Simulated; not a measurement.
Al$_{16}$O$_{23}$: geometry relaxation (part 4 of 4)

Al$_{16}$O$_{23}$ (defect cell, 39 atoms in the cell); DFT PBE, scalar-relativistic, plane waves, PAW, spin-polarised; cutoff 420 eV, 2×2×2 k-mesh, Gaussian smearing of 0.02 eV, collinear spins. The structure derives from a Materials Project entry. It belongs to a series of runs on one base structure; here: V_O, charge +0, atoms relaxed at the host's cell.

**Trajectory as extended XYZ, continued**
```
39
Lattice="-4.8086 -2.7762 4.3749 4.8086 -2.7762 4.3749 0.0000 5.5525 4.3749" Properties=species:S:1:pos:R:3:forces:R:3 step=5 energy=-21706.74901
Al   -0.0028   -0.0198    1.9390   -0.0008  -0.0001  -0.0017
Al   -0.0014   -2.7738    6.3150   -0.0006  -0.0016  -0.0004
Al   -2.4024    1.3845    6.3160   -0.0002  -0.0013   0.0014
Al    2.4279    1.3884    6.3007    0.0027  -0.0006  -0.0040
Al   -0.0014   -0.0058    4.6200   -0.0002   0.0016   0.0009
Al   -0.0028   -2.7602    8.9960   -0.0006   0.0011   0.0016
Al   -2.4024    1.3883    8.9940   -0.0003   0.0013  -0.0019
Al    2.4279    1.3844    9.0092    0.0021  -0.0006   0.0026
Al    0.0443    0.0779    8.4424   -0.0008  -0.0034   0.0001
Al    0.0017    2.7765    4.1461    0.0010  -0.0022  -0.0018
Al    2.4058   -1.3908    4.1271    0.0006   0.0000   0.0003
Al   -2.4095   -1.3899    4.1260   -0.0005  -0.0018  -0.0017
Al    0.0018   -0.0036   11.1640    0.0011   0.0018   0.0005
Al    0.0446    2.6944    6.8680   -0.0021   0.0040  -0.0025
Al    2.4059   -1.3889    6.8078    0.0004   0.0009  -0.0002
Al   -2.4096   -1.3899    6.8089   -0.0003   0.0018   0.0020
O    -3.8802    1.3864    7.6549    0.0021   0.0000   0.0007
O    -1.4750   -2.7748    7.6589    0.0000  -0.0010  -0.0002
O    -1.4750   -0.0049    3.2760    0.0002   0.0004   0.0003
O    -0.7368    1.4908    5.4665   -0.0002  -0.0003  -0.0010
O    -0.7270   -1.2661    9.8423   -0.0010   0.0004   0.0008
O    -3.1427   -2.6671    5.4704   -0.0007   0.0001  -0.0003
O     1.6637   -2.6700    5.4560    0.0003  -0.0021  -0.0025
O     0.7387   -1.4937    7.6475    0.0003   0.0021  -0.0004
O     0.7312    1.2714    3.2834   -0.0007  -0.0015   0.0009
O     3.1252    2.6535    7.6538   -0.0061  -0.0042   0.0009
O    -1.6716    2.6577    7.6576    0.0010   0.0012   0.0032
O    -1.6717    0.1149    7.6523    0.0016  -0.0001  -0.0026
O     3.1252    0.1193    7.6560   -0.0055   0.0046   0.0003
O     0.7386   -1.2860    3.2873    0.0010  -0.0025   0.0014
O     0.7313   -4.0510    7.6516   -0.0003   0.0007  -0.0002
O     1.6638   -0.1096    5.4789    0.0000   0.0015   0.0025
O    -3.1428   -0.1126    5.4646   -0.0001  -0.0012  -0.0003
O    -0.7368    1.2819    9.8434   -0.0005   0.0008   0.0008
O    -0.7271    4.0388    5.4674   -0.0006   0.0000   0.0001
O    -0.9360   -1.3899    5.4675    0.0011   0.0002  -0.0006
O     3.8733   -1.3899    5.4675    0.0002   0.0004  -0.0003
O     1.4799    2.7642    5.4686    0.0033   0.0004   0.0024
O     1.4799    0.0086    9.8412    0.0031  -0.0007  -0.0010
```

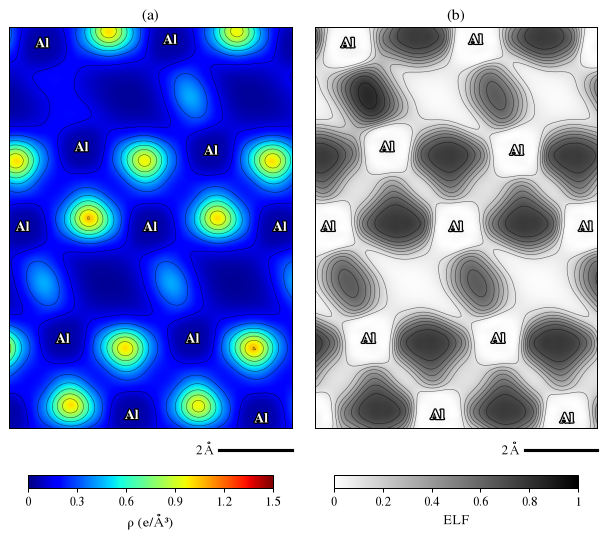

Figure 1. (a) valence pseudo-density; (b) electron localisation function on the (11̄0) plane of the calculation cell. The section cuts through Al sites. Away from the nuclei the density in this plane falls to 0.03 e/Å³ at its lowest. In a PAW calculation such maps are meaningful between the atoms, not at the nuclei.

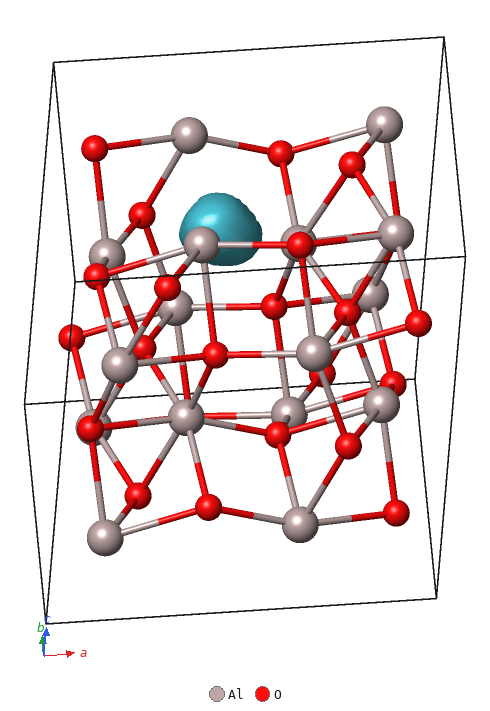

Figure 2. Isosurface of the electron localisation function at 0.9 (cyan), seen at an oblique angle. Only the valence region is drawn (cores and ρ < 0.01 e/Å³ removed). Sticks mark near contacts. The outline is the calculation cell. Along the contacts the grid gives the following. Al–O (1.86 Å): the ELF is about 0.80 at the midpoint. Al–O (1.90 Å): the ELF is about 0.80 at the midpoint.

**Key numbers**

| quantity | value |
| --- | --- |
| outcome | converged |
| electrons treated | 186 |
| free energy | −21706.7490 eV |
| Fermi energy | 11.620 eV |
| gap on the k-point mesh | 4.21 eV |
| net moment of the cell | 0.00 μB |
| integrated absolute moment | 0.00 μB |
| final volume | 350.43 Å³ |
| largest force (length of the vector) at the end | 0.007 eV/Å |
| wall time | 54 s (CPU time 6.7 min) |
| peak memory | 1.8 GiB |

The program warns: starting moments were lost or changed.

Hardware used: 8 threads of Arm Neoverse V1. The machine was shared, and the program was a development build.
